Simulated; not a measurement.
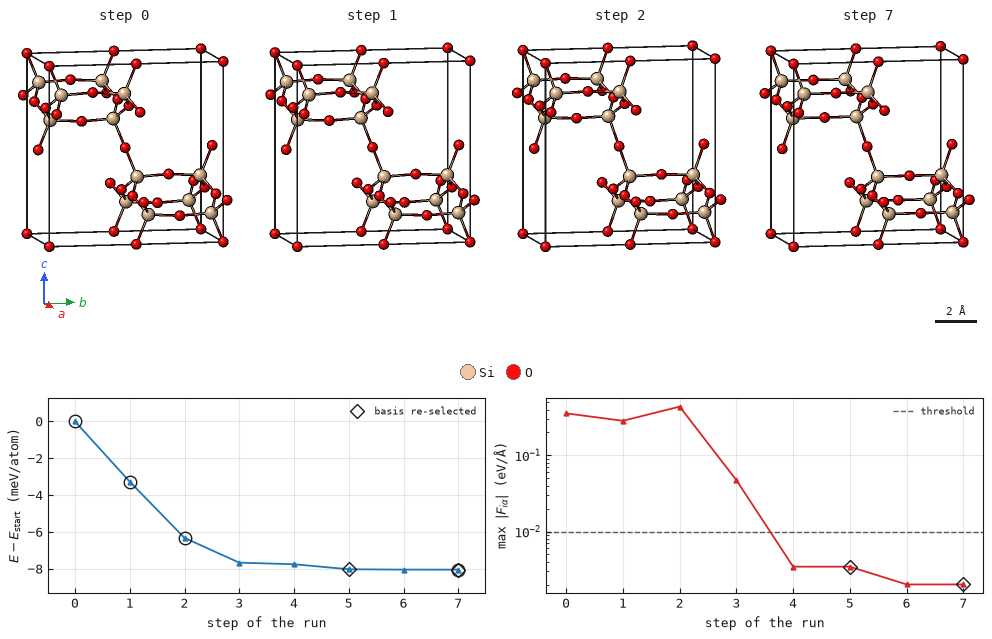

Frames of a relaxation of a crystal of SiO2 (set up in Imma), marked on the history of the run. Style: ball-and-stick. Shown: the conventional cell (2 times the calculation's cell), slightly off an axis. Lengths and directions refer to the drawn axes.

Case: volume × 0.91, shape and atoms relaxed.

Method: DFT PBE, scalar-relativistic, plane waves, PAW.

Input file:
```yaml
crystal:
  lattice:
    - [-2.6136986512, 4.4085757791, 4.504252218]
    - [2.6136986512, -4.4085757791, 4.504252218]
    - [2.6136986512, 4.4085757791, -4.504252218]
  atoms:
    - { symbol: Si, position: [0.905599951, 0.8367614208, 0.0688385302] }
    - { symbol: Si, position: [0.7320771094, 0.1632385792, 0.5688385302] }
    - { symbol: Si, position: [0.094400049, 0.1632385792, 0.9311614698] }
    - { symbol: Si, position: [0.2679228906, 0.8367614208, 0.4311614698] }
    - { symbol: O, position: [0.0976033164, 0.8476033164, 0.25] }
    - { symbol: O, position: [0.9023966836, 0.1523966836, 0.75] }
    - { symbol: O, position: [0.7606042142, 0.5, 0.7606042142] }
    - { symbol: O, position: [0.2393957858, 0.0, 0.7393957858] }
    - { symbol: O, position: [0.2393957858, 0.5, 0.2393957858] }
    - { symbol: O, position: [0.7606042142, 0.0, 0.2606042142] }
    - { symbol: O, position: [0.0, 0.0, 0.0] }
    - { symbol: O, position: [0.5, 0.0, 0.5] }
basis:
  ecutwfc: 420
kpoints:
  mp_grid: { grid: [6, 6, 6] }
hamiltonian:
  xc: pbe
scf:
  occupations: { method: gaussian, width: 0.02 }
output:
  forces: true
  stress: true
  eigenvalues: true
  write_density: true
  write_potential: true
  elf: true
  volumetric_format: npy
relax:
  adjacent_minimum: "off"
  f_tol: 0.01
  max_steps: 30
  cell: { stress_tol: 0.1, fix: [volume] }
```

Run as
```bash
dft run input.yaml --threads 2 --pin off --max-ram 5120MiB --backend cpu --events-out ev --progress --plain --runs-dir out
```

### What happens along the run?

The largest moves relative to the cell, 0.12 Å, are those of O5 and O6. O5 goes along −c. By element the largest moves are O 0.12 Å, Si 0.06 Å. The drawn cell changes at constant volume: a 5.227 → 5.290 Å (+1.2 %), b 8.817 → 8.598 Å (−2.5 %), c 9.009 → 9.129 Å (+1.3 %). Near-neighbour distances that change, for instance: Si1–O10 1.607 → 1.626 Å, Si1–O11 1.591 → 1.608 Å, Si1–O5 1.600 → 1.616 Å. Among the angles between lasting bonds that change: Si1–O5–Si4 173.0° → 179.4°, Si1–O7–Si2 142.7° → 140.0°. The space group stays Imma (No. 74). After 5 accepted moves (7 points after the start) the energy has fallen by 8.0 meV per atom. Largest force component: 0.36 eV/Å at the start, 0.002 eV/Å at the end. The pressure goes from 5.62 to 1.01 GPa. The SCF was repeated twice at an unchanged geometry on a basis and grid sized afresh for the cell, which shifted the energy by 0.3 meV per atom at most. The run took 2.2 min on 2 threads of Arm Neoverse V1, on a shared host, peak memory 0.67 GiB. Energy changes below include the shifts from bases selected anew. From step 0 to 1: O atoms move most (0.03 Å), energy −3.3 meV per atom. From step 1 to 2: O atoms move most (0.07 Å), energy −3.1 meV per atom. From step 2 to 7: O atoms move most (0.05 Å), energy −1.7 meV per atom.
